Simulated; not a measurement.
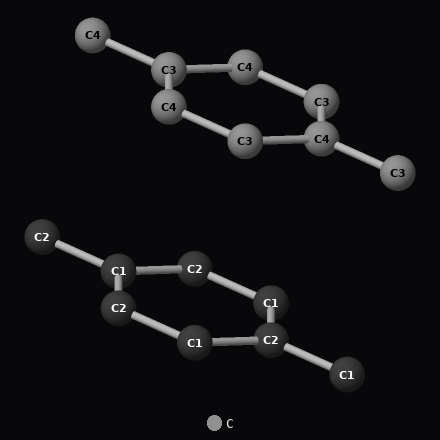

The system is a bilayer of two C sheets (4 atoms in the cell); the picture shows the structure at the first grid point; the lower layer is drawn fainter. The upper layer of a bilayer is slid over the lower one; relaxed at each slide: the heights of all atoms; the origin of the map has C3 above C1. Places are given modulo a cell vector. The map is drawn in real space over the plane of the slide. The grid has 6 × 6 points; 7 points were computed and 29 follow by symmetry. Energies: meV/Å², counted from the lowest grid point. These are results of DFT PBE+D3(BJ), scalar-relativistic, plane waves, PAW, not measurements. Settings: cutoff 420 eV, k-mesh 15×15×1, gaussian smearing 0.1 eV, no spin polarisation.

Its coordinates:

```xyz
4
Lattice="2.4657 0.0000 0.0000 -1.2328 2.1353 0.0000 0.0000 0.0000 17.5001" Properties=species:S:1:pos:R:3 pbc="T T T"
C     1.2328    0.7118    4.5000
C     0.0000    1.4235    4.5000
C     1.2328    0.7118    8.0701
C     0.0000    1.4235    8.0701
```

Range: slide of the upper layer along the first cell vector from 0.000 to 0.833; slide of the upper layer along the second cell vector from 0.000 to 0.833.

### What will the energy surface look like?

The lowest grid point is at (2/6, 4/6) of the cell vectors; the map holds 2 wells of about this depth. No other kind of well shows on this grid. The highest grid point, (0/6, 0/6) of the cell vectors, lies 2.54 meV/Å² above the lowest. On the interpolated surface the easiest way out of the lowest well to a well of about the same depth near (4/6, 2/6) of the cell vectors passes a barrier of about 0.31 meV/Å². Facing atoms of the upper layer at the lowest point: C above a hollow, C above C; at the highest: C above C. The relaxed distance between the facing planes is 3.39 Å at the lowest and 3.57 Å at the highest point.

```tsv
second ↓, first →	0/6	1/6	2/6	3/6	4/6	5/6
5/6	2.05	1.23	0.30	0.30	1.23	2.05
4/6	0.93	0.30	0.00	0.30	0.93	1.23
3/6	0.31	0.30	0.30	0.31	0.30	0.30
2/6	0.93	1.23	0.93	0.30	0.00	0.30
1/6	2.05	2.05	1.23	0.30	0.30	1.23
0/6	2.54	2.05	0.93	0.31	0.93	2.05
```

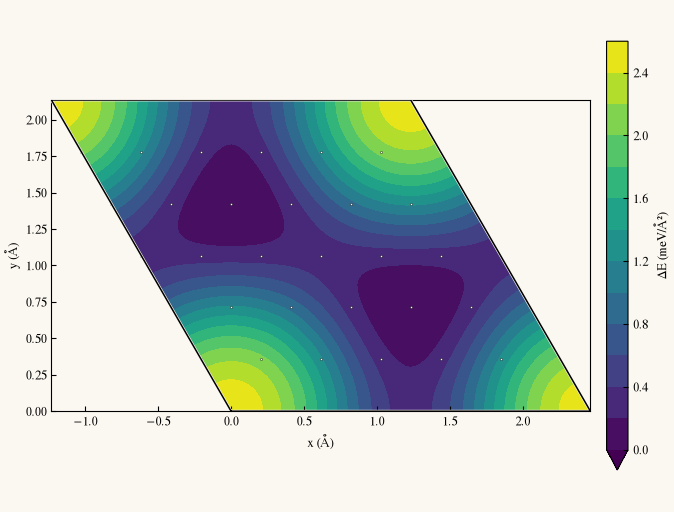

The picture shows filled contours, dots at the grid points, the outline of one cell of the plane. Between grid points the surface is interpolated.

Each point was launched as `dft run input.yaml --threads 1 --pin off --max-ram 3072MiB --backend cpu --events-out ev --progress --plain --runs-dir out`. Time for the 7 points that were run: 5.3 min on 1 thread of Arm Neoverse V2, on a shared host.

PAW datasets: the set soft_1.
